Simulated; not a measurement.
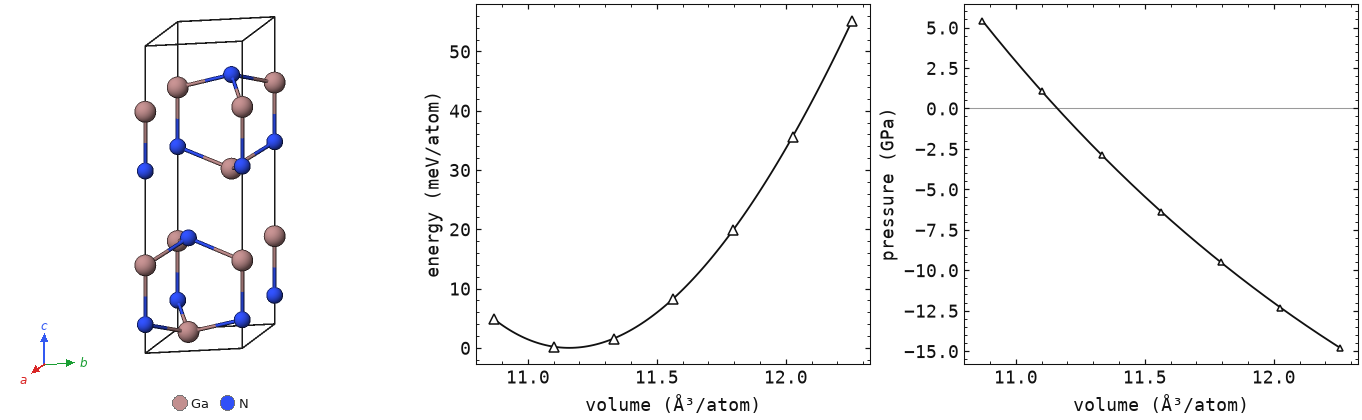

Figure. Energy and pressure against volume for GaN, space group P6_3mc (No. 186). The conventional cell is drawn beside the plot.

A third-order Birch–Murnaghan fit gives V0 = 11.16 Å³/atom, B0 = 194 GPa and B′ = 4.5. The energy is 4.82 meV/atom at volume 10.87 Å³/atom and 55.19 meV/atom at 12.26 Å³/atom; the lowest computed point is at volume 11.10 Å³/atom (0.19 meV/atom). The pressure falls from 5.43 GPa at volume 10.87 Å³/atom to −14.80 GPa at 12.26 Å³/atom, and changes sign near 11.16 Å³/atom.

Computed with an electronic-structure code: plane-wave DFT, no spin polarisation; energies at scaled volumes of the given cell, shape and fractions fixed, counted from the fit's minimum, third-order Birch-Murnaghan fit. Level: r2SCAN.

```tsv
setting	value
k mesh	10×10×3
occupations	Fermi–Dirac
smearing width	0.05 eV
potentials	built-in PAW
wave cutoff	500 eV
density cutoff	2000 eV
```

Cell as given: a = 3.212 Å, b = 3.212 Å, c = 10.357 Å, α = 90.00°, β = 90.00°, γ = 120.00°; 8 atoms.

Caveats: the atomic fractions, and in a volume scan the shape, are frozen while scaling, which makes layered, chain and framework solids too stiff.

The r2SCAN equation of state behind this (8 atoms in its input) took 58 s on 4 threads of Arm Neoverse V1. The host was shared with other jobs. The program was a development build.
